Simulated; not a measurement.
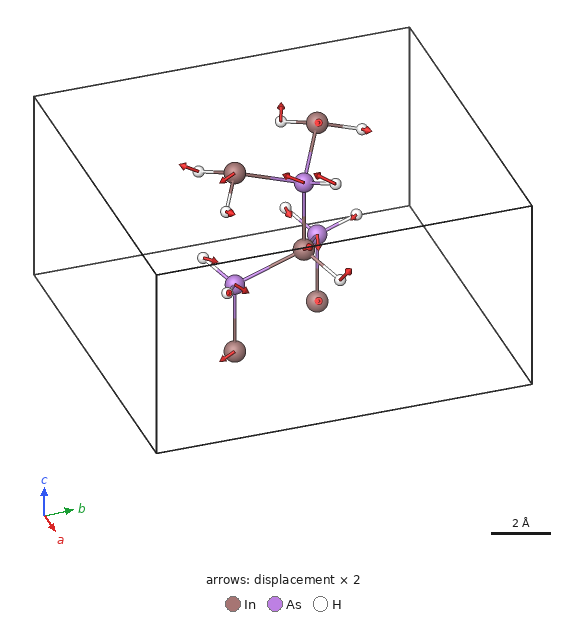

A relaxation of a wire of composition In$_{3}$As$_{3}$H$_{10}$. The starting structure is drawn; red arrows show the displacements (the part carried along by the change of the cell is left out), magnified 2 times.

Style: ball-and-stick. Shown: the cell of the calculation, with the vacuum cut short, from a free direction.

Case: wire along [0 0 1], 6 atoms a period, capped with H.

Level of theory: DFT PBE, scalar-relativistic, plane waves, PAW. Settings: plane-wave cutoff 420 eV; k-point mesh 1 × 1 × 8; occupations gaussian; smearing width 0.05 eV; no spin polarisation; cell relaxed at fixed a, b, alpha, beta, gamma; force threshold 0.02 eV/Å; at most 45 steps.

### Describe the change and its energy.

An H atom moves most relative to the centre of the atoms: 0.51 Å. By element the largest moves are H 0.51 Å, As 0.49 Å, In 0.33 Å. Along the periodic axis the drawn cell goes c 7.173 → 7.323 Å (+2.1 %). Among the contacts that change: As–In 2.686 → 2.765 Å, As–In 2.686 → 2.644 Å, As–In 2.676 → 2.708 Å, H–In 1.740 → 1.731 Å. Bond angles that change, for instance: H–In–H 109.3° → 129.6°, In–As–In 109.7° → 129.5°, In–As–In 109.3° → 127.1°. Over 7 accepted moves (8 points after the start) the energy falls by 0.670 eV per cell of the calculation. The largest force component goes from 0.58 to 0.018 eV/Å. The SCF was repeated once at an unchanged geometry on a basis and grid sized afresh for the cell, which shifted the energy by 3.5 meV per cell of the calculation at most.

A run of the PBE cell relaxation behind this (16 atoms in its input) took 75 s (wall time) on 4 threads of Intel Xeon 6975P-C (Granite Rapids), with a peak memory of 2.4 GiB. The command was `dft run input.yaml --threads 4 --pin off --max-ram 11264MiB --backend cpu --events-out ev --progress --plain --runs-dir out`. The host was shared, and the program was a development build.
